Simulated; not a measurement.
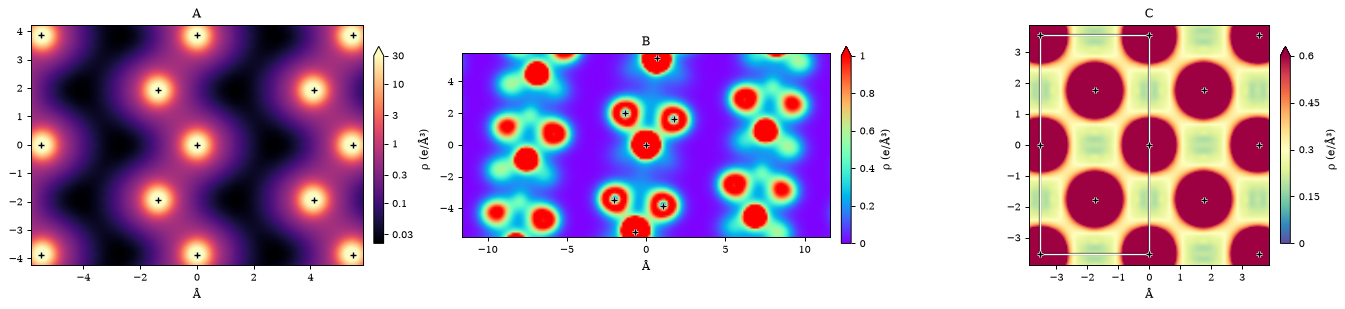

The valence charge density (pseudo) of 3 systems, each on a plane through atoms (crosses mark nuclei in the plane).

Computed with DFT PBE, scalar-relativistic, plane waves, PAW.

System 1: MoS2, the (111) plane of the conventional cell. Space group R3m; a structure from a database of computed crystals, not necessarily the ambient phase; computed without spin polarisation.

```yaml
crystal:
  lattice:
    - [3.18518, 0.00000, 0.00000]
    - [-1.59259, 2.75844, 0.00000]
    - [0.00000, 0.00000, 22.31500]
  atoms:
    - { symbol: Mo, position: [0.66667, 0.33333, 0.33311] }
    - { symbol: Mo, position: [0.33333, 0.66667, 0.66644] }
    - { symbol: Mo, position: [0.00000, 0.00000, 0.99978] }
    - { symbol: S, position: [0.33333, 0.66667, 0.06980] }
    - { symbol: S, position: [0.00000, 0.00000, 0.40313] }
    - { symbol: S, position: [0.66667, 0.33333, 0.73647] }
    - { symbol: S, position: [0.00000, 0.00000, 0.26309] }
    - { symbol: S, position: [0.66667, 0.33333, 0.59642] }
    - { symbol: S, position: [0.33333, 0.66667, 0.92976] }
```

System 2: Ge, the (011) plane of the conventional cell. Space group Fd-3m; a structure from a database of computed crystals, not necessarily the ambient phase; computed pressure about 12 GPa in this cell.

```
CELL_PARAMETERS angstrom
5.49128 0.00000 0.00000
0.00000 5.49128 0.00000
0.00000 0.00000 5.49128
ATOMIC_POSITIONS crystal
Ge 0.00000 0.00000 0.00000
Ge 0.50000 0.50000 0.00000
Ge 0.50000 0.00000 0.50000
Ge 0.00000 0.50000 0.50000
Ge 0.25000 0.25000 0.25000
Ge 0.75000 0.75000 0.25000
Ge 0.75000 0.25000 0.75000
Ge 0.25000 0.75000 0.75000
```

System 3: FeCo3, the (011) plane of the cell of the magnetic structure. Space group Pm-3m; a structure from a database of computed crystals, not necessarily the ambient phase; computed pressure about −7 GPa in this cell; spin-polarised.

```yaml
crystal:
  lattice:
    - [3.53570, 0.00000, 0.00000]
    - [0.00000, 3.53570, -3.53570]
    - [0.00000, 3.53570, 3.53570]
  atoms:
    - { symbol: Fe, position: [0.00000, 0.00000, 0.00000] }
    - { symbol: Co, position: [0.50000, 0.25000, 0.25000] }
    - { symbol: Co, position: [0.50000, 0.75000, 0.25000] }
    - { symbol: Co, position: [0.00000, 0.00000, 0.50000] }
    - { symbol: Fe, position: [0.00000, 0.50000, 0.50000] }
    - { symbol: Co, position: [0.50000, 0.75000, 0.75000] }
    - { symbol: Co, position: [0.50000, 0.25000, 0.75000] }
    - { symbol: Co, position: [0.00000, 0.50000, 0.00000] }
```

> Match each panel to its system.

Panel A is system 2, Ge: the plane holds Ge. Ge–Ge (2.38 Å): ρ at the midpoint is about 0.57 e/Å³. Panel B is system 1, MoS2: the plane holds Mo and S. Mo–S (2.41 Å): ρ at the midpoint is about 0.6 e/Å³. Panel C is system 3, FeCo3: the plane holds Fe and Co. Fe–Co (2.50 Å): ρ is about 0.34 e/Å³ halfway.

Time and hardware: 3 timed runs behind this (inputs of 2 to 8 atoms) took 9.5 s to 4.6 min of wall time each, on one thread of various Intel Xeon processors. Of these: PBE single point (8 atoms), 3.2 min; PBE cell relaxation (3 atoms), 4.6 min. Launch command: `dft run input.yaml --threads 1 --pin off --max-ram 2560MiB --backend cpu --events-out ev --progress --plain --runs-dir out`. The times give a sense of scale, and aren't a controlled comparison. The hosts were shared, and the program was a development build.
